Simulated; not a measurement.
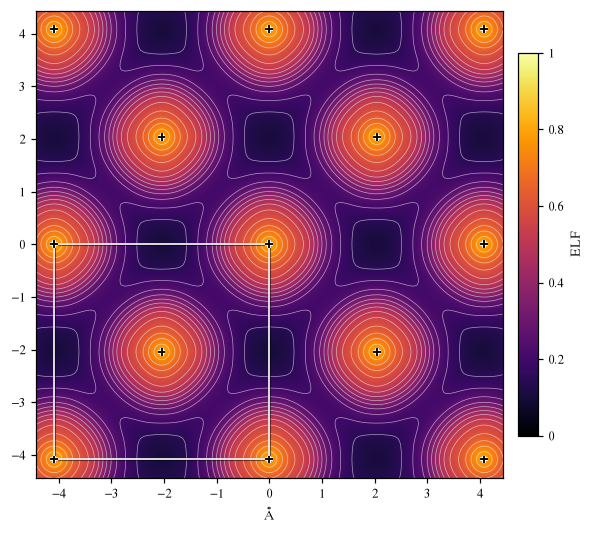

The ELF on a plane through atoms (crosses mark nuclei in the plane).

Computed with an electronic-structure code, DFT PBEsol, scalar-relativistic, plane waves, PAW.

Candidates:
A. ZrS3, a = 3.60 Å, b = 9.85 Å, c = 10.16 Å, α = 113.69°, β = 90.00°, γ = 90.00°. Space group P2₁/m; a structure from a database of computed crystals, not necessarily the ambient phase.
B. Au, a = 4.08 Å, b = 4.08 Å, c = 4.08 Å, α = 90.00°, β = 90.00°, γ = 90.00°. Space group Fm-3m; a structure from a database of computed crystals, not necessarily the ambient phase.
C. HfB, a = 4.76 Å, b = 4.76 Å, c = 4.76 Å, α = 90.00°, β = 90.00°, γ = 90.00°. Space group Fm-3m; computed pressure about 3 GPa in this cell; computed without spin polarisation.

Which system is this?

Answer. Candidate B: Au on the (100) plane of the conventional cell, which holds Au. Au–Au (2.89 Å): the ELF is about 0.20 at the midpoint; no localised pair shows between them.

Time and hardware: 3 timed runs behind this (inputs of 2 to 16 atoms) took 15 to 19 s of wall time each, on 1 to 2 threads of Arm Neoverse V2. The hosts were shared with other jobs. The program was a development build.
